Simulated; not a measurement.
Geometry relaxation of Sn9O16 (charge +1) (part 3 of 3)

Sn9O16 (defect cell, 25 atoms in the cell, total charge +1); DFT PBE, scalar-relativistic, plane waves, PAW, spin-polarised; cutoff 420 eV, 3×3×3 k-mesh, Gaussian smearing of 0.01 eV, collinear spins. The structure derives from a Materials Project entry. It belongs to a series of runs on one base structure; here: Sn interstitial, charge +1, atoms relaxed at the host's cell.

Trajectory as extended XYZ (Å, eV, eV/Å), 8 of the 19 frames kept, from step=1 to step=19
```
25
Lattice="-4.8272 -4.8272 0.0000 4.8272 -4.8272 0.0000 0.0000 4.8272 6.4763" Properties=species:S:1:pos:R:3:forces:R:3 step=1 energy=-63301.52513
Sn    2.4996   -2.4997    1.6231   -0.9379   0.2113  -0.0106
Sn    2.4059   -2.4617    4.8294   -0.1187  -0.0702  -0.0308
Sn   -1.8354   -1.8287    1.6366    0.8486   0.2068  -0.3442
Sn   -2.4212   -2.4619    4.8932   -0.0961  -0.1400   0.1287
Sn    0.2214   -0.2851   -0.1540    0.1258  -0.1367  -0.1966
Sn    0.2212   -0.2850    3.4002    0.1558  -0.2143   0.2872
Sn   -0.2056   -4.5699   -0.0155    0.0487   0.0752  -0.6546
Sn   -0.2055   -4.5700    3.2617    0.0185   0.1256   0.6658
O     1.0342   -1.0361    1.6232   -0.1048  -0.0489  -0.0176
O     1.0483   -0.9195    5.1515   -0.0255   0.0063  -0.0441
O     0.7726   -5.3347    1.6231    0.7217  -0.9279   0.0108
O    -3.7791   -0.9199    4.5709    0.0169  -0.0598  -0.0048
O     3.7144   -4.6633    1.6338   -0.3985   0.6365  -0.0513
O    -1.0383    0.7958    4.6889    0.1116   0.0018  -0.0144
O    -1.1397   -3.7736    1.6231   -0.1228   0.1463  -0.0124
O    -1.0383   -4.0316    5.0335    0.0826  -0.0107  -0.0030
O     1.4056   -3.2418    0.0143    0.0438  -0.0363   0.0852
O     1.4057   -3.2419    3.2320    0.0335  -0.0326  -0.1009
O    -3.4225   -3.4863   -0.1198    0.1369   0.5840   0.4499
O    -3.3884   -3.5155    3.3532    0.1354   0.7354  -0.2678
O    -1.5659   -6.1858   -0.0533    0.1935  -0.2454   0.4827
O     3.2614   -1.3586    3.2994    0.2230  -0.2490  -0.4831
O    -1.0579   -1.8472   -0.2673   -0.3571  -0.0648   0.4231
O    -1.0580   -1.8471    3.5135   -0.2708  -0.0986  -0.1640
Sn   -4.3803   -2.5847    1.6420   -0.4637  -0.3940  -0.1333
25
Lattice="-4.8272 -4.8272 0.0000 4.8272 -4.8272 0.0000 0.0000 4.8272 6.4763" Properties=species:S:1:pos:R:3:forces:R:3 step=4 energy=-63301.80113 accepted=F
Sn    2.3250   -2.5412    1.6126   -0.0021   0.0075   0.0413
Sn    2.3946   -2.4977    4.8421    0.0814  -0.0566   0.1185
Sn   -1.8092   -1.7796    1.6220    0.0532   0.0366  -0.1524
Sn   -2.3977   -2.4541    4.9069   -0.0436  -0.0115  -0.0663
Sn    0.1917   -0.2226   -0.1880    0.0245  -0.0480   0.0597
Sn    0.2557   -0.2342    3.4306    0.0836  -0.1615   0.1664
Sn   -0.1753   -4.6472   -0.0034    0.0146  -0.0535   0.0652
Sn   -0.1985   -4.6414    3.2491   -0.0787  -0.0891  -0.0440
O     0.8739   -1.0656    1.6124   -0.0162   0.0006   0.1671
O     1.0509   -0.9457    5.1450    0.0519  -0.0749  -0.1112
O     0.8813   -5.4463    1.6255   -0.0371   0.0696   0.0131
O    -3.7725   -0.9269    4.5996    0.0004   0.0073  -0.0736
O     3.6427   -4.4627    1.5033   -0.2743  -0.2307   0.4239
O    -0.9636    0.8337    4.7317   -0.2180   0.0204  -0.1673
O    -1.0203   -3.7369    1.6147   -0.1021  -0.0478   0.0333
O    -0.9850   -3.9817    4.9853   -0.0503  -0.0141  -0.1223
O     1.3703   -3.2763   -0.0380    0.0837   0.1472   0.1679
O     1.3743   -3.2938    3.2623    0.1409   0.1337   0.0056
O    -3.3800   -3.4646   -0.0238    0.1141   0.1392  -0.1509
O    -3.2554   -3.5000    3.3423   -0.3395  -0.1027  -0.2015
O    -1.5321   -6.2759    0.0308    0.0400  -0.0550   0.2840
O     3.2663   -1.4547    3.2328    0.0269   0.0022  -0.2062
O    -1.1202   -1.7572   -0.2801   -0.0064  -0.0733  -0.1433
O    -1.1114   -1.7290    3.5184    0.2048   0.2733  -0.0403
Sn   -4.4513   -2.6522    1.7025    0.2480   0.1807  -0.0663
25
Lattice="-4.8272 -4.8272 0.0000 4.8272 -4.8272 0.0000 0.0000 4.8272 6.4763" Properties=species:S:1:pos:R:3:forces:R:3 step=6 energy=-63301.89590
Sn    2.3189   -2.5718    1.6233   -0.0951  -0.0080   0.0246
Sn    2.4233   -2.4623    4.8191   -0.0426  -0.0414   0.1396
Sn   -1.7686   -1.7978    1.6227   -0.0775   0.0417  -0.0040
Sn   -2.4067   -2.4635    4.9052   -0.0351  -0.0360  -0.1320
Sn    0.2165   -0.2144   -0.1815    0.0228   0.0075  -0.0918
Sn    0.2144   -0.2169    3.4307    0.0194   0.0082   0.0989
Sn   -0.1917   -4.6458   -0.0019    0.0675  -0.0351   0.0333
Sn   -0.1898   -4.6451    3.2522    0.0698  -0.0319  -0.0443
O     0.8741   -1.0534    1.6250    0.0366  -0.0230  -0.0021
O     1.0861   -0.9011    5.1267   -0.0373  -0.0291  -0.0410
O     0.8907   -5.4011    1.6247   -0.1698   0.0914   0.0000
O    -3.7394   -0.8991    4.5977   -0.0432  -0.0305   0.0546
O     3.6176   -4.4498    1.6207    0.0498   0.0581   0.0133
O    -1.0408    0.7860    4.7385    0.0176  -0.0194   0.1071
O    -1.0835   -3.7825    1.6258   -0.0427  -0.0154  -0.0064
O    -1.0405   -4.0399    4.9872    0.0141  -0.0137  -0.1109
O     1.3323   -3.2370   -0.0282    0.0631   0.0190   0.0532
O     1.3341   -3.2355    3.2784    0.0575   0.0155  -0.0862
O    -3.3530   -3.4563   -0.0926    0.0265  -0.0149  -0.1032
O    -3.3588   -3.4570    3.3418    0.0505  -0.0033   0.1098
O    -1.4711   -6.3558    0.0710   -0.0174  -0.0010   0.0285
O     3.3634   -1.5323    3.1784   -0.0336   0.0041  -0.0533
O    -1.0897   -1.7515   -0.2866    0.0790  -0.0191  -0.0919
O    -1.0932   -1.7512    3.5332    0.0680  -0.0290   0.1062
Sn   -4.3902   -2.6188    1.6252   -0.0480   0.1055  -0.0022
25
Lattice="-4.8272 -4.8272 0.0000 4.8272 -4.8272 0.0000 0.0000 4.8272 6.4763" Properties=species:S:1:pos:R:3:forces:R:3 step=9 energy=-63301.92263
Sn    2.2884   -2.5710    1.6247    0.0857   0.0436  -0.0091
Sn    2.4200   -2.4701    4.8202    0.0869   0.0443  -0.0001
Sn   -1.7445   -1.7681    1.6240    0.0059  -0.0023   0.0051
Sn   -2.4066   -2.4713    4.9044    0.0816   0.0609   0.0067
Sn    0.2206   -0.2172   -0.2098   -0.0375  -0.0107  -0.0458
Sn    0.2200   -0.2165    3.4585   -0.0465  -0.0155   0.0392
Sn   -0.2041   -4.6426    0.0146   -0.0721  -0.0127  -0.0391
Sn   -0.2039   -4.6428    3.2338   -0.0677  -0.0142   0.0407
O     0.8347   -1.0539    1.6244    0.0197  -0.0170   0.0001
O     1.0853   -0.9159    5.1458    0.0052   0.0034   0.0141
O     0.8542   -5.3566    1.6242    0.0144   0.0031  -0.0009
O    -3.7417   -0.9160    4.5791    0.0091  -0.0035  -0.0149
O     3.6723   -4.3290    1.6258    0.0659   0.0658  -0.0059
O    -1.0535    0.7685    4.7597   -0.0075  -0.0054  -0.0007
O    -1.1324   -3.7781    1.6243    0.0206  -0.0285  -0.0001
O    -1.0530   -4.0592    4.9650   -0.0112  -0.0043   0.0062
O     1.3288   -3.2370   -0.0309   -0.0189  -0.0270   0.0192
O     1.3285   -3.2369    3.2795   -0.0188  -0.0249  -0.0159
O    -3.3577   -3.4801   -0.1243   -0.0209   0.0102   0.0456
O    -3.3582   -3.4798    3.3728   -0.0183   0.0072  -0.0451
O    -1.4484   -6.3968    0.0987    0.0085  -0.0068   0.0103
O     3.3783   -1.5688    3.1497    0.0086  -0.0077  -0.0070
O    -1.0729   -1.7537   -0.3048   -0.0070  -0.0172   0.0105
O    -1.0732   -1.7535    3.5531   -0.0060  -0.0197  -0.0094
Sn   -4.3267   -2.6076    1.6242   -0.0798  -0.0212  -0.0038
25
Lattice="-4.8272 -4.8272 0.0000 4.8272 -4.8272 0.0000 0.0000 4.8272 6.4763" Properties=species:S:1:pos:R:3:forces:R:3 step=11 energy=-63301.96005
Sn    2.2714   -2.5444    1.6254    0.0025   0.0274  -0.0010
Sn    2.4239   -2.4670    4.8170   -0.0412  -0.0031  -0.0440
Sn   -1.7172   -1.7951    1.6258    0.1167  -0.1260   0.0040
Sn   -2.4017   -2.4710    4.9077   -0.0283  -0.0083   0.0363
Sn    0.2119   -0.2305   -0.2394   -0.0954  -0.0449   0.1289
Sn    0.2058   -0.2239    3.4854   -0.0900  -0.0668  -0.1200
Sn   -0.2227   -4.6374    0.0211    0.0057  -0.0083  -0.1183
Sn   -0.2229   -4.6380    3.2272    0.0017  -0.0044   0.1196
O     0.8050   -1.0472    1.6242    0.0149  -0.0083  -0.0025
O     1.1035   -0.9037    5.1594    0.0356   0.0088  -0.0020
O     0.8126   -5.3387    1.6242    0.0645  -0.2330  -0.0015
O    -3.7217   -0.9082    4.5622    0.0331   0.0159   0.0080
O     3.8257   -4.0979    1.6289   -0.0166   0.0537  -0.0054
O    -1.1056    0.7235    4.7709   -0.0340   0.0109  -0.0120
O    -1.1893   -3.8160    1.6240   -0.0441   0.0364   0.0015
O    -1.1040   -4.1070    4.9563   -0.0263   0.0097   0.0044
O     1.3240   -3.2389   -0.0270    0.0017  -0.0372  -0.0305
O     1.3225   -3.2386    3.2767    0.0116  -0.0453   0.0327
O    -3.4192   -3.4640   -0.1282   -0.0091   0.1160   0.0730
O    -3.4197   -3.4619    3.3740   -0.0074   0.1132  -0.0757
O    -1.4012   -6.4393    0.1189    0.0796   0.0611  -0.0142
O     3.4236   -1.6100    3.1305    0.0821   0.0654   0.0195
O    -1.0332   -1.8020   -0.3259   -0.0111  -0.0393   0.0092
O    -1.0295   -1.8051    3.5768   -0.0163  -0.0224  -0.0178
Sn   -4.2877   -2.5915    1.6204   -0.0300   0.1288   0.0079
25
Lattice="-4.8272 -4.8272 0.0000 4.8272 -4.8272 0.0000 0.0000 4.8272 6.4763" Properties=species:S:1:pos:R:3:forces:R:3 step=14 energy=-63301.95480 accepted=F
Sn    2.2477   -2.4690    1.6242    0.3963  -0.0971  -0.0003
Sn    2.4218   -2.4278    4.8132   -0.0968  -0.0269   0.1792
Sn   -1.6601   -2.0512    1.6248   -0.2812   0.5058  -0.0083
Sn   -2.4062   -2.4265    4.9120   -0.0782  -0.0417  -0.1667
Sn    0.0945   -0.1583   -0.1755   -0.0122   0.1537   0.0311
Sn    0.0960   -0.1594    3.4238   -0.0102   0.1454  -0.0146
Sn   -0.1717   -4.6609   -0.0232    0.1553  -0.0170   0.0869
Sn   -0.1727   -4.6599    3.2725    0.1437  -0.0081  -0.0855
O     0.7246   -1.0534    1.6234    0.4248  -0.1761   0.0076
O     1.1093   -0.8202    5.0524    0.3711  -0.2307  -0.0345
O     0.8361   -5.3867    1.6253    0.4285   0.7321   0.0041
O    -3.7201   -0.8196    4.6727    0.3926  -0.2462   0.0257
O     3.9167   -3.9708    1.6196   -0.4972  -0.3167   0.0387
O    -1.1926    0.6855    4.7816   -0.0999   0.0267   0.0950
O    -1.2332   -4.0133    1.6241    0.1010  -0.1610  -0.0028
O    -1.1933   -4.1412    4.9448   -0.1111   0.0374  -0.1223
O     1.3557   -3.2563   -0.0199    0.1144   0.1345   0.0345
O     1.3568   -3.2568    3.2689    0.1094   0.1280  -0.0435
O    -3.5439   -3.3399   -0.0756    0.2053  -0.1988  -0.4139
O    -3.5385   -3.3430    3.3224    0.1632  -0.1944   0.4094
O    -1.2078   -6.5103    0.1601   -0.6946  -0.1113  -0.1664
O     3.6144   -1.6817    3.0913   -0.6585  -0.1241   0.1467
O    -0.9785   -1.8667   -0.3271   -0.1047  -0.0364  -0.2930
O    -0.9768   -1.8692    3.5760   -0.1001  -0.0154   0.2989
Sn   -4.3243   -2.4972    1.6249   -0.2611   0.1383  -0.0060
25
Lattice="-4.8272 -4.8272 0.0000 4.8272 -4.8272 0.0000 0.0000 4.8272 6.4763" Properties=species:S:1:pos:R:3:forces:R:3 step=16 energy=-63302.09769
Sn    2.2570   -2.5074    1.6243   -0.1341   0.0498  -0.0074
Sn    2.4168   -2.4497    4.8266    0.0140  -0.0142   0.1036
Sn   -1.7460   -2.0210    1.6245    0.1541   0.0115  -0.0006
Sn   -2.4111   -2.4488    4.8979    0.0176  -0.0027  -0.0921
Sn    0.1172   -0.1779   -0.1703    0.0878  -0.0327  -0.0362
Sn    0.1200   -0.1791    3.4196    0.0725  -0.0340   0.0332
Sn   -0.1565   -4.6541   -0.0169   -0.0069  -0.0136   0.0445
Sn   -0.1569   -4.6543    3.2657   -0.0004  -0.0102  -0.0412
O     0.8321   -1.0182    1.6241    0.0410  -0.0162   0.0025
O     1.1382   -0.8342    5.0579    0.0092  -0.0176  -0.0294
O     0.9083   -5.3557    1.6244   -0.2628   0.3193   0.0000
O    -3.6899   -0.8332    4.6685    0.0090  -0.0217   0.0209
O     3.8683   -4.0437    1.6236   -0.0914   0.1151   0.0036
O    -1.1728    0.6858    4.7844   -0.0103   0.0142   0.0319
O    -1.2107   -3.9861    1.6245    0.1869  -0.1177  -0.0014
O    -1.1739   -4.1408    4.9400   -0.0123   0.0111  -0.0352
O     1.3466   -3.2382   -0.0290    0.0557   0.0428   0.0063
O     1.3464   -3.2386    3.2774    0.0618   0.0501  -0.0056
O    -3.5400   -3.3450   -0.0751   -0.0667  -0.1299  -0.1444
O    -3.5394   -3.3450    3.3232   -0.0646  -0.1319   0.1526
O    -1.2608   -6.4990    0.1558   -0.0558  -0.0848   0.0042
O     3.5676   -1.6725    3.0921   -0.0617  -0.0866   0.0006
O    -1.0041   -1.8553   -0.3103    0.0639   0.0472  -0.1413
O    -1.0040   -1.8547    3.5590    0.0640   0.0464   0.1406
Sn   -4.3980   -2.4875    1.6247   -0.0704   0.0061  -0.0097
25
Lattice="-4.8272 -4.8272 0.0000 4.8272 -4.8272 0.0000 0.0000 4.8272 6.4763" Properties=species:S:1:pos:R:3:forces:R:3 step=19 energy=-63302.11413
Sn    2.2523   -2.5060    1.6244   -0.0003  -0.0128  -0.0008
Sn    2.4176   -2.4524    4.8275   -0.0016  -0.0021   0.0034
Sn   -1.7153   -2.0046    1.6244   -0.0148  -0.0010  -0.0003
Sn   -2.4096   -2.4525    4.8974   -0.0012  -0.0024  -0.0025
Sn    0.1247   -0.1807   -0.1801   -0.0017   0.0044  -0.0128
Sn    0.1246   -0.1806    3.4287   -0.0007   0.0043   0.0131
Sn   -0.1621   -4.6562   -0.0166    0.0013   0.0025  -0.0165
Sn   -0.1620   -4.6562    3.2651    0.0002   0.0026   0.0172
O     0.8160   -1.0239    1.6243    0.0001  -0.0058   0.0002
O     1.1404   -0.8381    5.0653   -0.0048   0.0015   0.0025
O     0.8851   -5.3428    1.6243    0.0017   0.0049   0.0000
O    -3.6867   -0.8381    4.6596   -0.0046   0.0006  -0.0027
O     3.8660   -4.0254    1.6243    0.0027  -0.0013   0.0002
O    -1.1768    0.6813    4.7882    0.0008   0.0044  -0.0039
O    -1.2010   -3.9743    1.6243    0.0038  -0.0059   0.0000
O    -1.1768   -4.1459    4.9367    0.0010   0.0039   0.0038
O     1.3473   -3.2393   -0.0293    0.0000   0.0031   0.0036
O     1.3473   -3.2394    3.2780    0.0006   0.0038  -0.0042
O    -3.5433   -3.3527   -0.0895   -0.0004  -0.0016  -0.0007
O    -3.5432   -3.3528    3.3381   -0.0009  -0.0016   0.0007
O    -1.2747   -6.5002    0.1536    0.0085   0.0034   0.0025
O     3.5524   -1.6729    3.0950    0.0086   0.0029  -0.0024
O    -0.9939   -1.8559   -0.3262    0.0049   0.0053  -0.0084
O    -0.9939   -1.8560    3.5749    0.0050   0.0055   0.0080
Sn   -4.3800   -2.4884    1.6243   -0.0084  -0.0189   0.0000
```

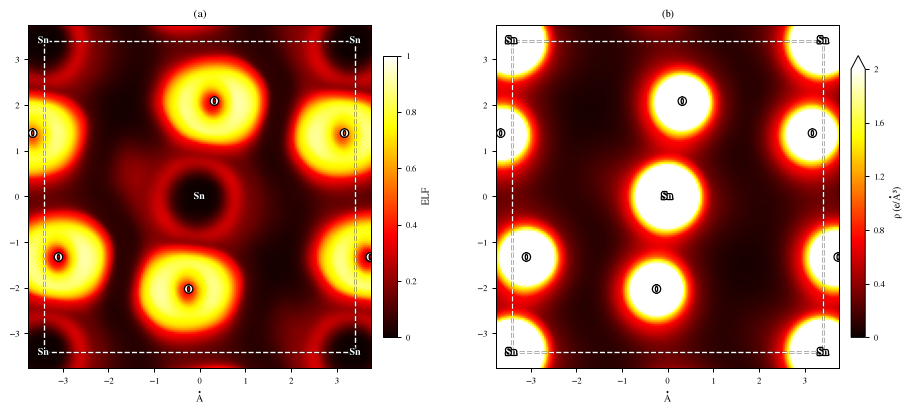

**Figure 1.** (a) ELF; (b) valence pseudo-density on the (001) plane of the calculation cell. Atoms in the plane: Sn and O. Sn–O (2.07 Å): the density is about 0.64 e/Å³ at the midpoint; the ELF is about 0.25 at the midpoint (no shared pair; the contact is polar). Sn–O (2.10 Å): ρ is about 0.61 e/Å³ halfway; the ELF is about 0.25 at the midpoint (a polar contact without a shared pair, in a metal). Away from the nuclei the density in this plane falls to 0.02 e/Å³ at its lowest. In a PAW calculation such maps are meaningful between the atoms, not at the nuclei.

Key numbers

```csv
quantity,value
outcome,converged
electrons treated,221
free energy,−63302.1141 eV
Fermi energy,12.972 eV
gap on the k-point mesh,none (metallic)
net moment of the cell,0.00 μB
integrated absolute moment,0.00 μB
final volume,301.82 Å³
largest force (length of the vector) at the end,0.021 eV/Å
wall time,38 min (CPU time 2.4 h)
peak memory,3.3 GiB
```

The electronic state found may not be the lowest one. Notes on the run: a screening estimate came out negative during mixing; starting moments were lost or changed. The cell is charged and computed with a neutralising background, so its energy and pressure depend on the cell and aren't those of a real crystal.
